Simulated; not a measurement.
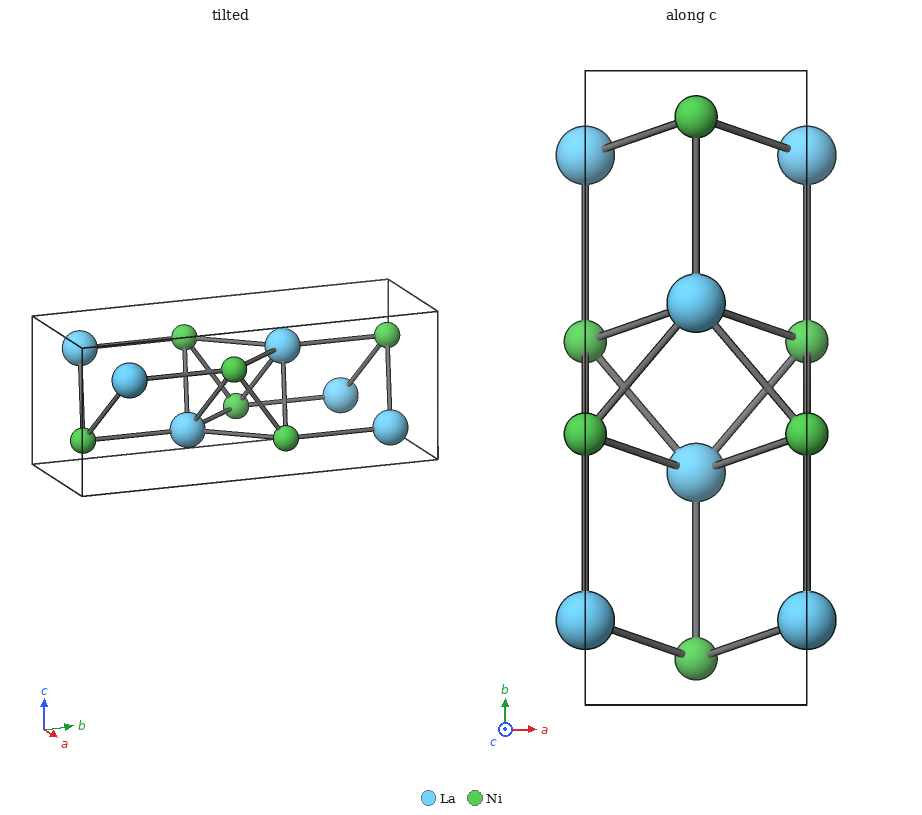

The image is a ball-and-stick drawing of a crystal, viewed slightly off an axis and along the c axis. Thin lines show the conventional unit cell, with boundary atoms drawn in all their periodic places.

Lattice: a = 3.651 Å, b = 10.449 Å, c = 4.181 Å, α = 90.00°, β = 90.00°, γ = 90.00°.

Treated as bonds: La–Ni up to 3.16 Å, Ni–Ni up to 2.90 Å (cut-off distances).

Q: What composition does the cell have?

A: LaNi. The cell holds 4 La, 4 Ni, counting shared atoms by their share.

Q: State the lattice type.

A: Base-centred orthorhombic.

Q: Which of the 230 space groups is it?

A: Cmcm (No. 63), with La on 4c and Ni on 4c.

Q: How do the bonded atoms link up through the crystal?

A: The bonds build a three-dimensional framework.

The cell started as a structure listed in the Materials Project. The cell was then strained or its atoms displaced on purpose. A calculation with the program used it as input.

At this level of theory the run's own cell isn't at rest (compressed, at 12 GPa), so its distances can differ from those at equilibrium, the more so the softer the solid.

Cost: the run behind this (4 atoms in its input) took 6.5 s of wall time on 2 threads of AMD EPYC 7R43 (Zen 3), with a peak memory of 0.51 GiB. Launch command: `dft run input.yaml --threads 2 --pin off --max-ram 6144MiB --backend cpu --events-out ev --progress --plain --runs-dir out`. The host was shared, so the time is rough. The program was a development build.
